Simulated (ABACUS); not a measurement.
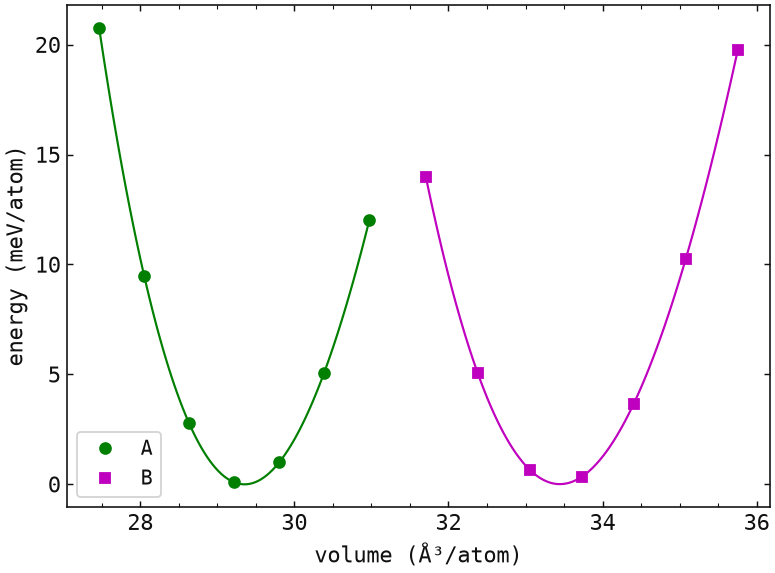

The figure compares two calculations of the energy against volume, each curve from its own zero. The first is for InTe, space group Fm-3m (No. 225).

The cell holds 2 atoms.

Calculation (ABACUS 3.10.1): DFT in plane waves or numerical atomic orbitals with pseudopotentials, no spin polarisation; energies at scaled volumes of the given cell, shape and fractions fixed, counted from the fit's minimum, third-order Birch-Murnaghan fit. Level: PBEsol.

```tsv
setting	value
k mesh	8×8×8
occupations	Fermi–Dirac
smearing width	0.05 eV
potentials	PseudoDojo NC SR 0.4.1 PBEsol standard
wave cutoff	1129 eV
density cutoff	4517 eV
program settings	basis pw
```

In the second, In is replaced by Pb on all its sites, which gives TePb in the same structure. The second calculation uses k mesh 7×7×7.

Question: Which of A and B is the second calculation, and what did the change do?

Answer: B. The equilibrium volume rises from 29.35 to 33.45 Å³/atom (+14 %) and the bulk modulus falls from 48.0 to 44.9 GPa (−6.5 %).

For TePb, limits of the calculation: spin-orbit coupling left out, heavy elements.

V0 and the bulk modulus come from third-order Birch–Murnaghan fits.

Timing: 16 timed runs behind this (PBEsol equation of state; inputs of 2 atoms) took 3.9 to 85 s of wall time each (median 9.8 s), on 4 MPI ranks of AMD EPYC 9R45 (Zen 5) or Intel Xeon Platinum 8375C (Ice Lake). Launch command: `OMP_NUM_THREADS=1 mpirun -np 4 abacus > log`. The hosts were shared, so the times are rough.
